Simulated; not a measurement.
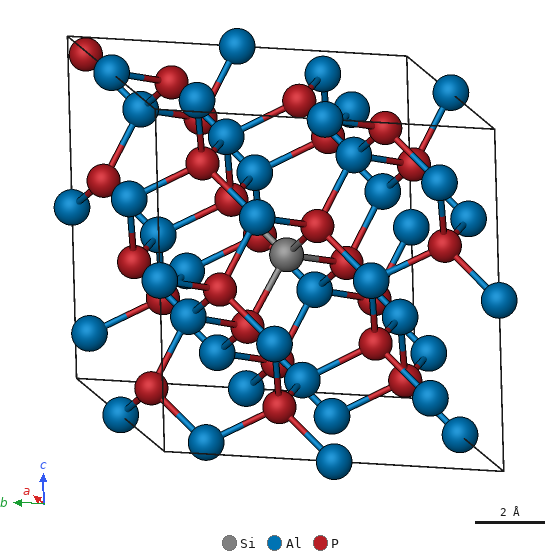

A ball-and-stick rendering, viewed from a general direction. The edges of the supercell are marked. The host is AlP, in a cell of 48 sites, and the cell carries a charge of -1.

Q: Identify the point defect.

A: Silicon on an aluminium site (a substitutional impurity). It is bonded to four P in a tetrahedral arrangement at about 2.4 Å.

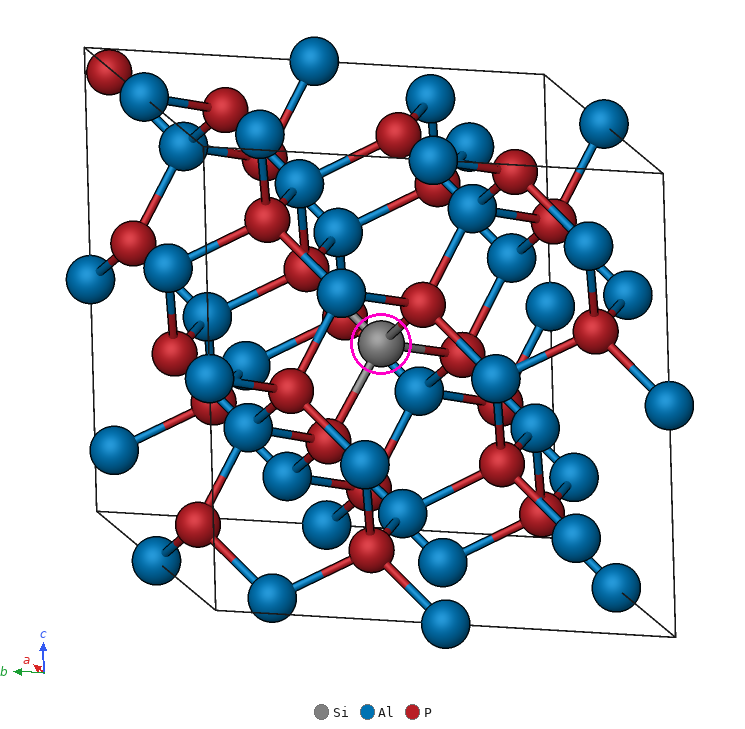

The same cell with a ring at the defect's site.

The atoms were relaxed in the host's cell with the program, DFT PBE, scalar-relativistic, plane waves, PAW.

Time and hardware: the PBE relaxation behind this (48 atoms in its input) took 55 s on 4 threads of Intel Xeon 6975P-C (Granite Rapids), with a peak memory of 1.8 GiB. The machine was shared with other jobs. The program was a development build.
